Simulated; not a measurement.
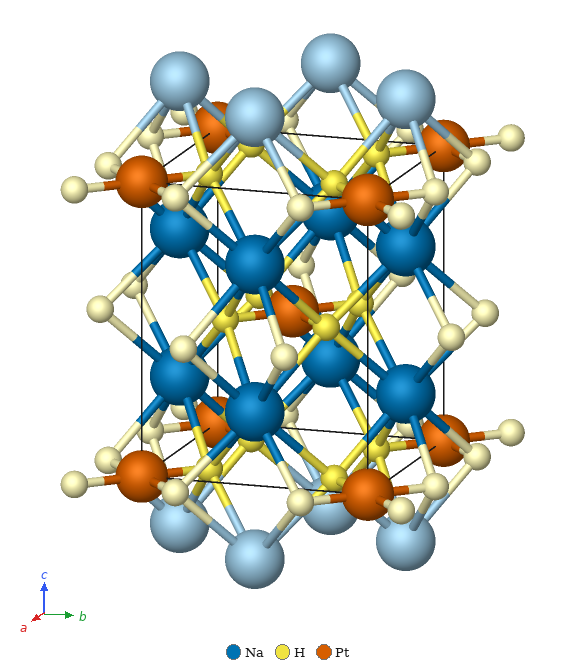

An orthographic ball-and-stick view of the structure, slightly off an axis. The frame is the conventional unit cell; atoms at its boundary are shown with their periodic copies. Outside the box, the atoms bonded to those within are drawn, in fainter colours.

Na₂H₄Pt, space group I4/mmm (No. 139), a = 5.208 Å, b = 5.208 Å, c = 6.629 Å, α = 90.00°, β = 90.00°, γ = 90.00°. The structure comes from a structure as deposited in the Crystallography Open Database. Earlier steps of the study may have refined or changed the cell and positions. It was run through an electronic-structure code as a DFT input.

This one geometry was computed with an electronic-structure code (DFT, plane waves, PAW) at five levels of theory: PBE with spin-orbit coupling, HSE06, r2SCAN, PBE and PBE0. It was relaxed beforehand with r2SCAN.

Q: Which level gives the highest pressure at this volume, and what does that say about its equilibrium volume?

A: Highest: PBE with spin-orbit coupling (1.5 GPa) and PBE (1.6 GPa), which points to the largest equilibrium volume. Lowest, with the smallest volume: r2SCAN (0.0 GPa). Levels within 0.5 GPa of each other can't be told apart.

Q: How does the band gap change with the level of theory?

A: PBE with spin-orbit coupling: a gap of 1.89 eV, indirect; PBE: a gap of 2.16 eV, indirect; r2SCAN: a gap of 2.55 eV, indirect; HSE06: a gap of 3.21 eV, indirect; PBE0: a gap of 3.92 eV, indirect.

Q: Collect the results in a table.

A:
| level | cutoff (eV) | k-mesh of the run's cell | gap (eV) | pressure (GPa) |
| --- | --- | --- | --- | --- |
| PBE with spin-orbit coupling | 420 | 8×8×8 | 1.89 | 1.5 |
| HSE06 | 420 | 4×4×4 | 3.21 | 0.5 |
| r2SCAN | 500 | 8×8×8 | 2.55 | 0.0 |
| PBE | 420 | 8×8×8 | 2.16 | 1.6 |
| PBE0 | 420 | 4×4×4 | 3.92 | 0.6 |

Gaps are taken on the k-mesh, the band path or extra points of each run.

Timing: 5 timed runs behind this (inputs of 7 atoms) took 3.5 to 38 s of wall time each (median 19 s), on 2 threads of AMD EPYC 7R13 (Zen 3), plus one NVIDIA H100 GPU for 3 of the runs. For example: PBE band structure, 3.5 s on 2 threads; r2SCAN single point, 6.7 s on 2 threads; HSE06 single point, 24 s on one NVIDIA H100 GPU, with 2 threads; PBE0 single point, 38 s on one NVIDIA H100 GPU, with 2 threads. The times give a sense of scale, and aren't a controlled comparison. The hosts were shared, so the times are rough. The program was a development build.
